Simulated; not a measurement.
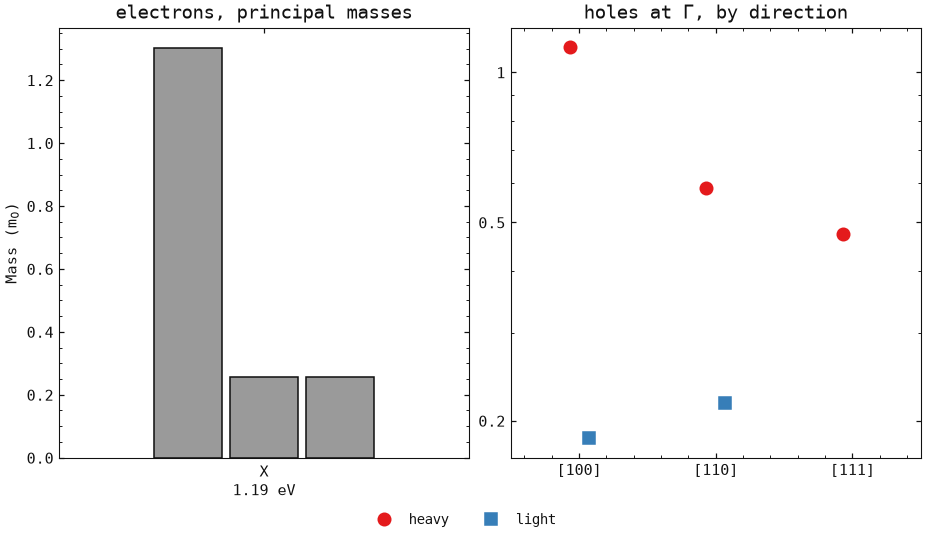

Effective masses at the band extrema of rocksalt BaTe, space group Fm-3m (No. 225), 2 atoms in the primitive cell, in a cell relaxed beforehand (cubic a = 6.943 Å), in units of the free-electron mass, from finite differences of the levels. Left, the three principal masses of each conduction valley, with its energy above the valence top; right, the masses of the bands that meet at the valence top. The light hole along [111] is left out. Each mass comes from the mean inverse mass of a pair of spin states, which spin-orbit coupling splits away from the extremum where the crystal has no centre of inversion.

PBEsol, built-in PAW set, spin-orbit coupling, no magnetisation, 6×6×6 k mesh, 420 eV cutoff.

Hole masses: heavy 1.12 and light 0.185 along [100], heavy 0.474 along [111].

Estimate the light-hole mass along [111] from the Luttinger form.

Answer. Along [100] the inverse masses are γ1 ∓ 2γ2, so γ1 = 3.16 and γ2 = 1.13. Along [111] they are γ1 ∓ 2γ3 and add up to 2γ1, which gives a light mass of 0.238. The run gives 0.238, and γ3 = 0.52.

What are the masses of the lowest valley?

Answer. It lies at X, 1.19 eV above the valence top, with one mass of 1.3 and two of 0.256. Its 3 equivalent valleys give a density-of-states mass N^(2/3) (m1 m2 m3)^(1/3) = 0.915, and averaged over them a conductivity mass 3/(1/m1 + 1/m2 + 1/m3) = 0.349.

Not shown: a further valence band at Γ, 0.870 eV under the top.

The PAW data sets were made with another functional. LDA, GGA and most meta-GGA functionals understate gaps. An understated gap makes light masses too light.

Time and hardware: the run behind this (2 atoms in its input) took 54 s (wall time) on one thread of Arm Neoverse V1, with a peak memory of 0.49 GiB. The command was `dft run input.yaml --threads 1 --pin off --max-ram 3072MiB --backend cpu --events-out ev --progress --plain --runs-dir out`. The host was shared, so the time is rough. The program was a development build.
